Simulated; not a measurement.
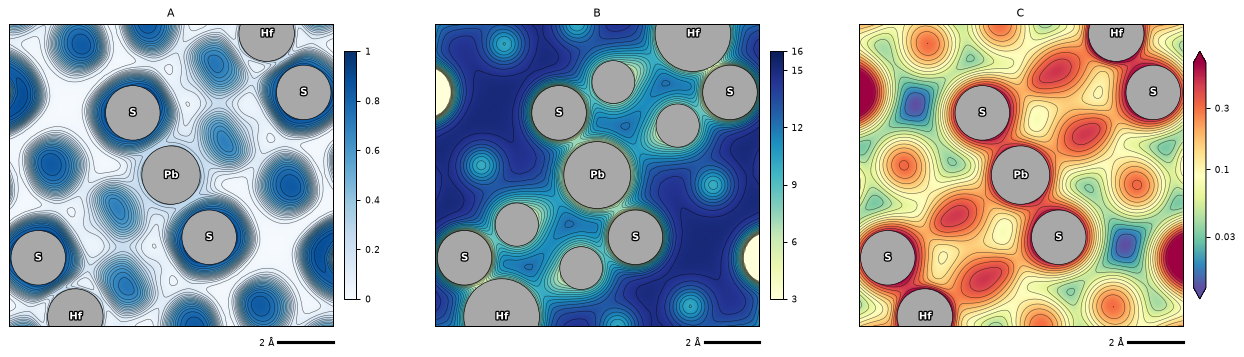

Hf15PbS32 (cell with a defect): 3 fields on the (010) plane of the calculation cell, with unlabelled colour scales. Grey discs cover the atomic cores.

All numbers below come from an electronic-structure code, DFT PBE+D3(BJ), scalar-relativistic, plane waves, PAW.

```yaml
crystal:
  lattice:
    - [-1.80293, 9.36831, -5.77039]
    - [1.80293, -9.36831, -5.77039]
    - [-9.01466, -3.12277, 5.77039]
  atoms:
    - { symbol: Pb, position: [0.25000, 0.62500, 0.87500] }
    - { symbol: Hf, position: [0.50234, 0.49919, 0.00091] }
    - { symbol: Hf, position: [0.25000, 0.37272, 0.62272] }
    - { symbol: Hf, position: [0.99766, 0.75081, 0.74909] }
    - { symbol: Hf, position: [0.50183, 0.25088, 0.74994] }
    - { symbol: Hf, position: [0.75000, 0.12500, 0.87500] }
    - { symbol: Hf, position: [0.99817, 0.99912, 0.00006] }
    - { symbol: Hf, position: [0.50234, 0.75143, 0.25315] }
    - { symbol: Hf, position: [0.75000, 0.62500, 0.37500] }
    - { symbol: Hf, position: [0.25000, 0.12500, 0.37500] }
    - { symbol: Hf, position: [0.99766, 0.49857, 0.49685] }
    - { symbol: Hf, position: [0.50183, 0.00189, 0.50095] }
    - { symbol: Hf, position: [0.75000, 0.87562, 0.62562] }
    - { symbol: Hf, position: [0.75000, 0.37438, 0.12438] }
    - { symbol: Hf, position: [0.25000, 0.87728, 0.12728] }
    - { symbol: Hf, position: [0.99817, 0.24811, 0.24905] }
    - { symbol: S, position: [0.54352, 0.25219, 0.54132] }
    - { symbol: S, position: [0.79364, 0.12711, 0.66720] }
    - { symbol: S, position: [0.54337, 0.00189, 0.29199] }
    - { symbol: S, position: [0.29221, 0.37514, 0.41475] }
    - { symbol: S, position: [0.79486, 0.87726, 0.41881] }
    - { symbol: S, position: [0.04258, 0.75103, 0.54155] }
    - { symbol: S, position: [0.29240, 0.62335, 0.65451] }
    - { symbol: S, position: [0.79364, 0.37644, 0.91653] }
    - { symbol: S, position: [0.04251, 0.25067, 0.04184] }
    - { symbol: S, position: [0.55731, 0.75594, 0.05137] }
    - { symbol: S, position: [0.29221, 0.12746, 0.16707] }
    - { symbol: S, position: [0.79486, 0.62605, 0.16761] }
    - { symbol: S, position: [0.04219, 0.49995, 0.28970] }
    - { symbol: S, position: [0.04219, 0.00250, 0.79225] }
    - { symbol: S, position: [0.54337, 0.50138, 0.79148] }
    - { symbol: S, position: [0.29240, 0.88789, 0.91905] }
    - { symbol: S, position: [0.94269, 0.49406, 0.69863] }
    - { symbol: S, position: [0.20760, 0.36211, 0.83095] }
    - { symbol: S, position: [0.95663, 0.24811, 0.45801] }
    - { symbol: S, position: [0.70514, 0.62395, 0.58239] }
    - { symbol: S, position: [0.20779, 0.12254, 0.58293] }
    - { symbol: S, position: [0.45749, 0.99933, 0.70816] }
    - { symbol: S, position: [0.70636, 0.87356, 0.83347] }
    - { symbol: S, position: [0.20760, 0.62665, 0.09549] }
    - { symbol: S, position: [0.45742, 0.49897, 0.20845] }
    - { symbol: S, position: [0.95648, 0.99781, 0.20868] }
    - { symbol: S, position: [0.70514, 0.37274, 0.33119] }
    - { symbol: S, position: [0.20779, 0.87486, 0.33525] }
    - { symbol: S, position: [0.45781, 0.75005, 0.46030] }
    - { symbol: S, position: [0.45781, 0.24750, 0.95775] }
    - { symbol: S, position: [0.95663, 0.74862, 0.95852] }
    - { symbol: S, position: [0.70636, 0.12289, 0.08280] }
```

Which field does each panel show? The fields are: electron localisation function, electrostatic potential energy of an electron and valence pseudo-density.

Panel A: electron localisation function. Panel B: electrostatic potential energy of an electron (low next to the atoms, rising into the space between them). Panel C: valence pseudo-density. From the grid: Hf–S (2.54 Å): the density is about 0.46 e/Å³ at the midpoint; the ELF peaks at about 0.85 in the valence shell of S, 0.9 Å from its nucleus, and is about 0.40 at the midpoint. Pb–S (2.67 Å): the density is about 0.39 e/Å³ at the midpoint; the ELF peaks at about 0.80 in the valence shell of S, 0.8 Å from its nucleus, and drops to about 0.30 between the two atoms.

The PBE+D3(BJ) relaxation behind this (48 atoms in its input) took 1.9 min of wall time on 4 threads of Intel Xeon 6975P-C (Granite Rapids), with a peak memory of 6.2 GiB. Command: `dft run input.yaml --threads 4 --pin off --max-ram 10240MiB --backend cpu --events-out ev --progress --plain --runs-dir out`. The host was shared, and the program was a development build.
